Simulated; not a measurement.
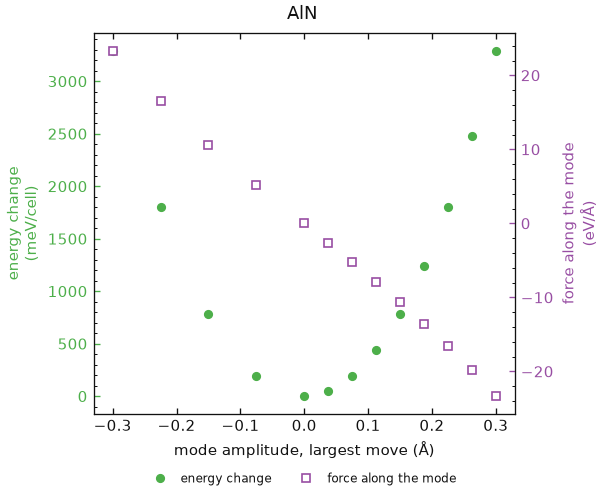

Plotted: energy change and force along the mode against mode amplitude for AlN, space group P6_3mc (No. 186).

Starting cell:
```yaml
crystal:
  lattice:
    - [-3.11369, 0.00000, 0.00000]
    - [0.00000, 5.39307, 0.00000]
    - [1.55685, -2.69654, -4.98342]
  atoms:
    - { symbol: Al, position: [0.99925, 0.33258, 0.99849] }
    - { symbol: Al, position: [0.49925, 0.83258, 0.99849] }
    - { symbol: Al, position: [0.24925, 0.91591, 0.49849] }
    - { symbol: Al, position: [0.74925, 0.41591, 0.49849] }
    - { symbol: N, position: [0.80825, 0.14159, 0.61651] }
    - { symbol: N, position: [0.30825, 0.64159, 0.61651] }
    - { symbol: N, position: [0.05825, 0.72492, 0.11651] }
    - { symbol: N, position: [0.55825, 0.22492, 0.11651] }
```

Displacement pattern for amplitude 1 (x, y, z for each atom, in the order of the cell):
| atom | x | y | z |
| --- | --- | --- | --- |
| Al1 | 0.00 | 0.11 | 0.01 |
| Al2 | 0.00 | −0.11 | −0.01 |
| Al3 | 0.00 | −0.01 | 0.05 |
| Al4 | 0.00 | 0.01 | −0.05 |
| N5 | 0.00 | −0.03 | −0.52 |
| N6 | 0.00 | 0.03 | 0.52 |
| N7 | 0.00 | −1.00 | 0.00 |
| N8 | 0.00 | 1.00 | 0.00 |

Method: a normal mode of the cell frozen into a crystal at growing amplitude, by plane-wave density functional theory with PAW datasets, free energies less that of the undisturbed cell; scalar-relativistic. Level: PBEsol, no spin polarisation.

| setting | value |
| --- | --- |
| wave cutoff | 420 eV |
| k mesh | 8×8×8 |
| occupations | Gaussian |
| smearing width | 0.05 eV |
| k shift | (0, 0, 0) (mesh steps) |
| start | relaxed |

The points at mode amplitude −0.225, −0.075, 0.15 and 0.3 follow from computed ones by symmetry.

The numbers behind the figure:

| mode amplitude, largest move (Å) | energy change (meV/cell) | force along the mode (eV/Å) |
| --- | --- | --- |
| −0.3000 | 3293.1 | 23.3 |
| −0.2250 | 1801.8 | 16.6 |
| −0.1500 | 785.2 | 10.6 |
| −0.0750 | 194.0 | 5.2 |
| 0.0000 | 0.0 | 0.0 |
| 0.0375 | 48.4 | −2.6 |
| 0.0750 | 194.0 | −5.2 |
| 0.1125 | 438.6 | −7.9 |
| 0.1500 | 785.2 | −10.6 |
| 0.1875 | 1237.7 | −13.5 |
| 0.2250 | 1801.8 | −16.6 |
| 0.2625 | 2484.1 | −19.8 |
| 0.3000 | 3293.1 | −23.3 |

Timing: 9 of the runs behind this (PBEsol single point; inputs of 8 atoms) needed 6.2 to 22 s of wall time each (median 10 s), on 2 threads of Intel Xeon at 2.7 GHz. Launch command: `dft run input.yaml --threads 2 --pin off --max-ram 5120MiB --backend cpu --events-out ev --progress --plain --runs-dir out`. The hosts were shared, and the program was a development build.
